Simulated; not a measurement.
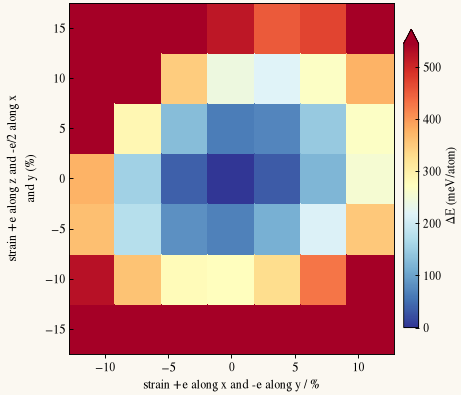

Energy landscape of BN (Fmm2, No. 42; 2 atoms in the cell). 
- The energy is mapped over two homogeneous strains (x along [1 0 0], y along [0 1 0], z along [0 0 1] of the conventional cell).
- Coordinates scanned: (1) strain +e along x and -e along y; (2) strain +e along z and -e/2 along x and y.
- Relaxed at each point: the atoms inside the fixed cell.
- Grid: 7 × 7 points.
- Points are written as (first, second).
- Energies are in meV/atom, from the lowest grid point.
- The band gap closes in part of the range. The D3 coefficients switch with the coordination numbers inside this range, which puts artificial structure into the map.
- Computed with DFT PBE+D3(BJ), scalar-relativistic, plane waves, PAW. Settings: cutoff 520 eV, k-mesh 12×12×12, gaussian smearing 0.05 eV, no spin polarisation.

The picture shows one coloured cell a grid point, one colour for all values above the top of the scale. 

Q: Summarise what can be read from the map.

A: The lowest grid point is at (0.0 %, 0 %). The highest grid point, (−11.0 %, 15 %), lies 1348 meV/atom above the lowest.

The input of one point:

```yaml
crystal:
  lattice:
    - [0.0, 3.3378892254, 2.1683893515]
    - [1.2535755126, 0.0, 2.1683893515]
    - [1.2535755126, 3.3378892254, 0.0]
  atoms:
    - { symbol: B, position: [0.0001022582, 0.0001022582, 0.9998977418] }
    - { symbol: "N", position: [0.6665977318, 0.6665977318, 0.3334022682] }
basis:
  ecutwfc: 520.0
kpoints:
  mp_grid: { grid: [12, 12, 12] }
hamiltonian:
  xc: pbe
  pseudopotentials: { kind: paw, paw: { folder: soft_1 } }
  dispersion: d3bj
scf:
  occupations: { method: gaussian, width: 0.05 }
output:
  forces: true
  stress: true
  eigenvalues: true
relax:
  adjacent_minimum: "off"
  f_tol: 0.01
  max_steps: 30
```

Each point was launched as `dft run input.yaml --threads 1 --pin off --max-ram 2048MiB --backend cpu --events-out ev --progress --plain --runs-dir out`. The whole map (49 points run) took 10 min on 1 thread of AMD EPYC 9R45 96-Core Processor (Zen 5), with other jobs on the host.
